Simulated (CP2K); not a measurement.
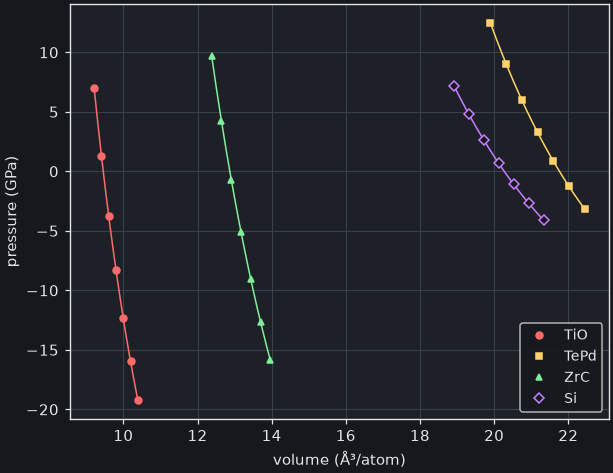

The figure shows the pressure against volume, with one curve for each compound, for Si, TePd, TiO and ZrC (all in space group P6_3/mmc (No. 194)).

Calculation (CP2K 2026.2): DFT in Gaussian orbitals with a plane-wave density, no spin polarisation; energies at scaled volumes of the given cell, shape and fractions fixed, counted from the fit's minimum, third-order Birch-Murnaghan fit. Level: PBEsol.

- occupations: Fermi–Dirac
- smearing width: 0.05 eV
- potentials: GTH PBE with UZH TZVP basis

Settings that differ: TiO: density cutoff 8160 eV, k mesh 11×11×5; TePd: density cutoff 6800 eV, k mesh 7×7×5; ZrC: density cutoff 6120 eV, k mesh 9×9×5; Si: density cutoff 6120 eV, k mesh 8×8×4.

Tabulate the plotted points.

TiO:
```
volume (Å³/atom)  pressure (GPa)
            9.21            6.96
            9.41            1.30
            9.61           -3.77
            9.80           -8.29
           10.00          -12.35
           10.19          -15.97
           10.39          -19.20
```

TePd:
```
volume (Å³/atom)  pressure (GPa)
           19.90           12.45
           20.32            9.03
           20.75            5.98
           21.17            3.27
           21.59            0.87
           22.02           -1.27
           22.44           -3.16
```

ZrC:
```
volume (Å³/atom)  pressure (GPa)
           12.38            9.66
           12.65            4.21
           12.91           -0.69
           13.17           -5.10
           13.44           -9.08
           13.70          -12.66
           13.96          -15.88
```

Si:
```
volume (Å³/atom)  pressure (GPa)
           18.92            7.18
           19.32            4.78
           19.72            2.62
           20.13            0.66
           20.53           -1.10
           20.93           -2.68
           21.33           -4.11
```

Keep in mind: the atomic fractions, and in a volume scan the shape, are frozen while scaling, which makes layered, chain and framework solids too stiff.

Cost: 4 timed runs behind this (PBEsol equation of state; inputs of 4 atoms) needed 2 to 13 min of wall time each, on 3 to 4 threads of various Arm Neoverse processors. The hosts were shared, so the times are rough.
